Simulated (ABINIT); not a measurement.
## Dielectric calculation, with input and output: HfPbO3 (part 3 of 3)

HfPbO3 (Pm-3m, 5 atoms in the cell); Kohn-Sham DFT of a periodic cell, PBEsol, PseudoDojo NC SR PBEsol v0.4.1 standard, no spin polarisation (ABINIT 10.8.3); cutoff 979.61 eV, 6×6×6 k-mesh, fixed occupations. The structure derives from a Materials Project entry.

Geometry of the input (Å; fractional positions):
```
4.1555  0.0000  0.0000
0.0000  4.1555  0.0000
0.0000  0.0000  4.1555
Pb 0.0000  0.0000  0.0000
Hf 0.5000  0.5000  0.5000
O  0.5000  0.5000  0.0000
O  0.5000  0.0000  0.5000
O  0.0000  0.5000  0.5000
```

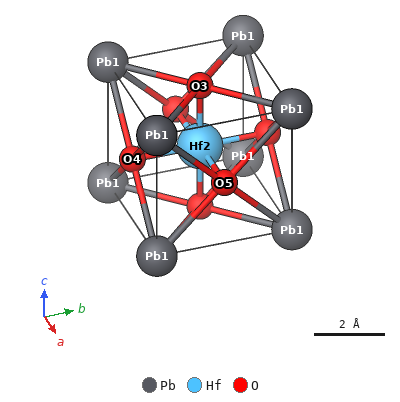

**Figure 1.** The input geometry (ball-and-stick view of the cell of the calculation, seen at an oblique angle; atoms are numbered from 1 in the order of the input). An atom can appear more than once, as a periodic image.

### The program's output, continued
```
--------------------------------------------------------------------------------

--------------------------------------------------------------------------------

 Initialisation of the first-order wave-functions :
  ireadwf=   0

--- !BeginCycle
iteration_state: {dtset: 2, }
solver: {iscf: -3, nstep: 80, nline: 4, wfoptalg: 0, }
tolerances: {tolwfr: 1.00E-18, }
...

     iter   2DEtotal(Ha)        deltaE(Ha) residm    vres2
-ETOT  1  -41.028892226918     -4.103E+01 3.759E-01 0.000E+00
 ETOT  2  -41.346570541518     -3.177E-01 1.447E-02 0.000E+00
 ETOT  3  -41.364123487570     -1.755E-02 2.577E-03 0.000E+00
 ETOT  4  -41.365562587913     -1.439E-03 1.310E-04 0.000E+00
 ETOT  5  -41.365703982338     -1.414E-04 3.416E-05 0.000E+00
 ETOT  6  -41.365719304403     -1.532E-05 2.090E-06 0.000E+00
 ETOT  7  -41.365721079476     -1.775E-06 5.687E-07 0.000E+00
 ETOT  8  -41.365721294896     -2.154E-07 3.590E-08 0.000E+00
 ETOT  9  -41.365721321972     -2.708E-08 9.828E-09 0.000E+00
 ETOT 10  -41.365721325468     -3.495E-09 7.102E-10 0.000E+00
 ETOT 11  -41.365721325928     -4.608E-10 1.722E-10 0.000E+00
 ETOT 12  -41.365721325990     -6.178E-11 1.611E-11 0.000E+00
 ETOT 13  -41.365721325999     -8.406E-12 3.038E-12 0.000E+00
 ETOT 14  -41.365721326000     -1.130E-12 3.685E-13 0.000E+00
 ETOT 15  -41.365721326000     -8.527E-14 5.383E-14 0.000E+00
 ETOT 16  -41.365721326000     -7.816E-14 8.473E-15 0.000E+00
 ETOT 17  -41.365721326000     -4.974E-14 1.076E-15 0.000E+00
 ETOT 18  -41.365721326000      1.421E-14 1.954E-16 0.000E+00
 ETOT 19  -41.365721326000      0.000E+00 2.490E-17 0.000E+00
 ETOT 20  -41.365721326000      1.421E-14 4.520E-18 0.000E+00
 ETOT 21  -41.365721326000     -1.421E-14 9.993E-19 0.000E+00

 At SCF step   21   max residual=  9.99E-19 < tolwfr=  1.00E-18 =>converged.
================================================================================

 ----iterations are completed or convergence reached----

 Mean square residual over all n,k,spin=   58.659E-20; max=  99.933E-20
 dfpt_looppert : ek2=    5.6338083913E+01
          f-sum rule ratio=    9.9980156070E-01
 Expectation of eigenvalue derivatives (hartree) for nkpt= 108  k points:
  (in case of degenerate eigenvalues, averaged derivative)
 kpt#   1, nband= 22, wtk=  0.00926, kpt=  0.0833  0.0833  0.0833 (reduced coord)
   0.00004   -0.00258   -0.00247   -0.00247    0.02868    0.01552    0.01552   -0.00109
  -0.00109   -0.00001   -0.00087   -0.00087   -0.04750   -0.00498   -0.00498    0.04616
  -0.05904   -0.05904    0.01664   -0.05198   -0.05198   -0.05254
 prteigrs : prtvol=0 or 1, do not print more k-points.

 2DEtotal=   -0.4136572133E+02 Ha. Also 2DEtotal=   -0.112561862035E+04 eV
    (  non-var. 2DEtotal :   -4.1365721321E+01 Ha)
================================================================================

 ---- first-order wavefunction calculations are completed ----

 Total localisation tensor (bohr^2) in cartesian coordinates
  WARNING : still subject to testing - especially symmetries.
      direction              matrix element
   alpha     beta       real part   imaginary part
     1        1       0.8760113242   -0.0000000000
     1        2       0.0000000000    0.0000000000
     1        3       0.0000000000    0.0000000000
     2        1       0.0000000000    0.0000000000
     2        2       0.8760113243   -0.0000000000
     2        3       0.0000000000    0.0000000000
     3        1       0.0000000000    0.0000000000
     3        2       0.0000000000    0.0000000000
     3        3       0.8760113243   -0.0000000000

 respfn : d/dk was computed, but no 2DTE, so no DDB output.

================================================================================
== DATASET  3 ==================================================================

--- !DatasetInfo
iteration_state: {dtset: 3, }
dimensions: {natom: 5, nkpt: 108, mband: 22, nsppol: 1, nspinor: 1, nspden: 1, mpw: 5005, }
cutoff_energies: {ecut:  36.0, pawecutdg:  -1.0, }
electrons: {nelect:   4.40000000E+01, charge:   0.00000000E+00, occopt:   1.00000000E+00, tsmear:   1.00000000E-02, }
meta: {optdriver: 1, rfelfd: 3, }
...

 mkfilename : getwfk/=0, take file _WFK from output of DATASET   1.

 mkfilename : getddk/=0, take file _1WF from output of DATASET   2.

 Real(R)+Recip(G) space primitive vectors, cartesian coordinates (Bohr,Bohr^-1):
 R(1)=  7.8527210  0.0000000  0.0000000  G(1)=  0.1273444  0.0000000  0.0000000
 R(2)=  0.0000000  7.8527210  0.0000000  G(2)=  0.0000000  0.1273444  0.0000000
 R(3)=  0.0000000  0.0000000  7.8527210  G(3)=  0.0000000  0.0000000  0.1273444
 Unit cell volume ucvol=  4.8423983E+02 bohr^3
 Angles (23,13,12)=  9.00000000E+01  9.00000000E+01  9.00000000E+01 degrees
 setup1 : take into account q-point for computing boxcut.

 getcut: wavevector=  0.0000  0.0000  0.0000  ngfft=  45  45  45
         ecut(hartree)=     36.000   => boxcut(ratio)=   2.07451
--------------------------------------------------------------------------------

 ==>  initialize data related to q vector <==

 The list of irreducible perturbations for this q vector is:
    1)    idir= 1    ipert=   7

================================================================================

 The perturbation idir=   2  ipert=   7 is
 symmetric of a previously calculated perturbation.
 So, its SCF calculation is not needed.

 The perturbation idir=   3  ipert=   7 is
 symmetric of a previously calculated perturbation.
 So, its SCF calculation is not needed.

--------------------------------------------------------------------------------
 Perturbation wavevector (in red.coord.)   0.000000  0.000000  0.000000
 Perturbation : homogeneous electric field along direction   1
 The set of symmetries contains only one element for this perturbation.
 symkpt : not enough symmetry to change the number of k points.

--------------------------------------------------------------------------------

--------------------------------------------------------------------------------

 Initialisation of the first-order wave-functions :
  ireadwf=   0

--- !BeginCycle
iteration_state: {dtset: 3, }
solver: {iscf: 7, nstep: 80, nline: 4, wfoptalg: 0, }
tolerances: {tolvrs: 1.00E-08, }
...

     iter   2DEtotal(Ha)        deltaE(Ha) residm    vres2
-ETOT  1  -125.60914977972     -1.256E+02 4.936E+00 2.738E+04
 ETOT  2  -131.85378682786     -6.245E+00 2.682E-01 1.784E+04
 ETOT  3  -139.47929369472     -7.626E+00 2.366E-02 3.919E+01
 ETOT  4  -139.50782680484     -2.853E-02 2.438E-03 2.392E+00
 ETOT  5  -139.50978973085     -1.963E-03 1.566E-04 4.620E-01
 ETOT  6  -139.51001885452     -2.291E-04 3.234E-05 1.431E-03
 ETOT  7  -139.51003305352     -1.420E-05 2.681E-06 4.319E-04
 ETOT  8  -139.51003471007     -1.657E-06 5.293E-07 9.471E-06
 ETOT  9  -139.51003489563     -1.856E-07 4.591E-08 5.316E-07
 ETOT 10  -139.51003491804     -2.241E-08 9.074E-09 2.241E-07
 ETOT 11  -139.51003492088     -2.843E-09 7.986E-10 2.281E-08
 ETOT 12  -139.51003492123     -3.478E-10 1.578E-10 1.695E-08
 ETOT 13  -139.51003492128     -4.965E-11 1.412E-11 2.443E-09

 At SCF step   13       vres2   =  2.44E-09 < tolvrs=  1.00E-08 =>converged.
-open ddk wf file :runo_DS2_1WF16
-open ddk wf file :runo_DS2_1WF17
-open ddk wf file :runo_DS2_1WF18
================================================================================

 ----iterations are completed or convergence reached----

 Mean square residual over all n,k,spin=   10.556E-14; max=  14.116E-12

 2DEtotal=   -0.1395100349E+03 Ha. Also 2DEtotal=   -0.379626144543E+04 eV
    (  non-var. 2DEtotal :   -1.3951002803E+02 Ha)
================================================================================

 ---- first-order wavefunction calculations are completed ----

 ==> Compute Derivative Database <==
 The violation of the charge neutrality conditions
 by the effective charges is as follows :
    atom        electric field
 displacement     direction
       1               1        0.008611        0.000000
       1               2        0.000000        0.000000
       1               3        0.000000        0.000000
       2               1        0.000000        0.000000
       2               2        0.008611        0.000000
       2               3        0.000000        0.000000
       3               1        0.000000        0.000000
       3               2        0.000000        0.000000
       3               3        0.008611        0.000000

 Effective charge tensors after
 imposition of the charge neutrality (if requested by user),
 and eventual restriction to some part :
   atom    displacement
         1         1    3.893600E+00    0.000000E+00    0.000000E+00
         1         2    0.000000E+00    3.893600E+00    0.000000E+00
         1         3    0.000000E+00    0.000000E+00    3.893600E+00
         2         1    5.654460E+00    0.000000E+00    0.000000E+00
         2         2    0.000000E+00    5.654460E+00    0.000000E+00
         2         3    0.000000E+00    0.000000E+00    5.654460E+00
         3         1   -2.472444E+00    0.000000E+00    0.000000E+00
         3         2    0.000000E+00   -2.472444E+00    0.000000E+00
         3         3    0.000000E+00    0.000000E+00   -4.603172E+00
         4         1   -2.472444E+00    0.000000E+00    0.000000E+00
         4         2    0.000000E+00   -4.603172E+00    0.000000E+00
         4         3    0.000000E+00    0.000000E+00   -2.472444E+00
         5         1   -4.603172E+00    0.000000E+00    0.000000E+00
         5         2    0.000000E+00   -2.472444E+00    0.000000E+00
         5         3    0.000000E+00    0.000000E+00   -2.472444E+00
 Now, the imaginary part of the dynamical matrix is zeroed

  Dielectric tensor, in cartesian coordinates,
     j1       j2             matrix element
  dir pert dir pert     real part    imaginary part

   1    7   1    7         6.6550361432        -0.0000000000

   2    7   2    7         6.6550361432        -0.0000000000

   3    7   3    7         6.6550361432        -0.0000000000

  Effective charges, in cartesian coordinates,
  (from electric field response)
   if specified in the inputs, charge neutrality has been imposed
     j1       j2             matrix element
  dir pert dir pert     real part    imaginary part

   1    1   1    7         3.8936000424         0.0000000000
   1    2   1    7         5.6544600588         0.0000000000
   1    3   1    7        -2.4724439119         0.0000000000
   1    4   1    7        -2.4724439119         0.0000000000
   1    5   1    7        -4.6031722775         0.0000000000

   2    1   2    7         3.8936000424         0.0000000000
   2    2   2    7         5.6544600588         0.0000000000
   2    3   2    7        -2.4724439119         0.0000000000
   2    4   2    7        -4.6031722775         0.0000000000
   2    5   2    7        -2.4724439119         0.0000000000

   3    1   3    7         3.8936000424         0.0000000000
   3    2   3    7         5.6544600588         0.0000000000
   3    3   3    7        -4.6031722775         0.0000000000
   3    4   3    7        -2.4724439119         0.0000000000
   3    5   3    7        -2.4724439119         0.0000000000

== END DATASET(S) ==============================================================
================================================================================

 -outvars: echo values of variables after computation  --------
            acell      7.8527210114E+00  7.8527210114E+00  7.8527210114E+00 Bohr
           etotal1    -1.7633038311E+02
           etotal2    -4.1365721326E+01
           etotal3    -1.3951003492E+02
            fcart1    -0.0000000000E+00 -0.0000000000E+00 -0.0000000000E+00
                      -0.0000000000E+00 -0.0000000000E+00 -0.0000000000E+00
                      -0.0000000000E+00 -0.0000000000E+00 -0.0000000000E+00
                      -0.0000000000E+00 -0.0000000000E+00 -0.0000000000E+00
                      -0.0000000000E+00 -0.0000000000E+00 -0.0000000000E+00
            fcart3     0.0000000000E+00  0.0000000000E+00  0.0000000000E+00
                       0.0000000000E+00  0.0000000000E+00  0.0000000000E+00
                       0.0000000000E+00  0.0000000000E+00  0.0000000000E+00
                       0.0000000000E+00  0.0000000000E+00  0.0000000000E+00
                       0.0000000000E+00  0.0000000000E+00  0.0000000000E+00
           strten1     2.2369337189E-04  2.2369337189E-04  2.2369337189E-04
                       0.0000000000E+00  0.0000000000E+00  0.0000000000E+00
           strten3     0.0000000000E+00  0.0000000000E+00  0.0000000000E+00
                       0.0000000000E+00  0.0000000000E+00  0.0000000000E+00
           xangst      0.0000000000E+00  0.0000000000E+00  0.0000000000E+00
                       2.0777405000E+00  2.0777405000E+00  2.0777405000E+00
                       2.0777405000E+00  2.0777405000E+00  0.0000000000E+00
                       2.0777405000E+00  0.0000000000E+00  2.0777405000E+00
                       0.0000000000E+00  2.0777405000E+00  2.0777405000E+00
             xred      0.0000000000E+00  0.0000000000E+00  0.0000000000E+00
                       5.0000000000E-01  5.0000000000E-01  5.0000000000E-01
                       5.0000000000E-01  5.0000000000E-01  0.0000000000E+00
                       5.0000000000E-01  0.0000000000E+00  5.0000000000E-01
                       0.0000000000E+00  5.0000000000E-01  5.0000000000E-01
 Calculation completed.
```

### File anaddb.abo
```
.Version 10.8.3 of ANADDB
================================================================================

 -outvars_anaddb: echo values of input variables ----------------------

 Flags :
     dieflag         2
 Miscellaneous information :
         asr         1

================================================================================

 read the DDB information and perform some checks

  ==== Info on the Cryst% object ====
 Real(R)+Recip(G) space primitive vectors, cartesian coordinates (Bohr,Bohr^-1):
 R(1)=  7.8527210  0.0000000  0.0000000  G(1)=  0.1273444  0.0000000  0.0000000
 R(2)=  0.0000000  7.8527210  0.0000000  G(2)=  0.0000000  0.1273444  0.0000000
 R(3)=  0.0000000  0.0000000  7.8527210  G(3)=  0.0000000  0.0000000  0.1273444
 Unit cell volume ucvol=  4.8423983E+02 bohr^3
 Angles (23,13,12)=  9.00000000E+01  9.00000000E+01  9.00000000E+01 degrees
 Time-reversal symmetry is present
 Reduced atomic positions [iatom, xred, symbol]:
    1)    0.0000000  0.0000000  0.0000000  Pb
    2)    0.5000000  0.5000000  0.5000000  Hf
    3)    0.5000000  0.5000000  0.0000000   O
    4)    0.5000000  0.0000000  0.5000000   O
    5)    0.0000000  0.5000000  0.5000000   O

 DDB file with 3 blocks has been read.

================================================================================

 Dielectric Tensor and Effective Charges

 anaddb : Zero the imaginary part of the Dynamical Matrix at Gamma,
   and impose the ASR on the effective charges

 The violation of the charge neutrality conditions
 by the effective charges is as follows :
    atom        electric field
 displacement     direction
       1               1        0.008611        0.000000
       1               2        0.000000        0.000000
       1               3        0.000000        0.000000
       2               1        0.000000        0.000000
       2               2        0.008611        0.000000
       2               3        0.000000        0.000000
       3               1        0.000000        0.000000
       3               2        0.000000        0.000000
       3               3        0.008611        0.000000

 Effective charge tensors after
 imposition of the charge neutrality (if requested by user),
 and eventual restriction to some part :
   atom    displacement
         1         1    3.893600E+00    0.000000E+00    0.000000E+00
         1         2    0.000000E+00    3.893600E+00    0.000000E+00
         1         3    0.000000E+00    0.000000E+00    3.893600E+00
         2         1    5.654460E+00    0.000000E+00    0.000000E+00
         2         2    0.000000E+00    5.654460E+00    0.000000E+00
         2         3    0.000000E+00    0.000000E+00    5.654460E+00
         3         1   -2.472444E+00    0.000000E+00    0.000000E+00
         3         2    0.000000E+00   -2.472444E+00    0.000000E+00
         3         3    0.000000E+00    0.000000E+00   -4.603172E+00
         4         1   -2.472444E+00    0.000000E+00    0.000000E+00
         4         2    0.000000E+00   -4.603172E+00    0.000000E+00
         4         3    0.000000E+00    0.000000E+00   -2.472444E+00
         5         1   -4.603172E+00    0.000000E+00    0.000000E+00
         5         2    0.000000E+00   -2.472444E+00    0.000000E+00
         5         3    0.000000E+00    0.000000E+00   -2.472444E+00
 Now, the imaginary part of the dynamical matrix is zeroed

================================================================================

 anaddb : the run completed successfully.
```

The ABINIT run behind this (5 atoms in its input) took 8.1 min on 4 MPI ranks of Intel Xeon 6975P-C (Granite Rapids). The host was shared with other jobs, which can slow a run.
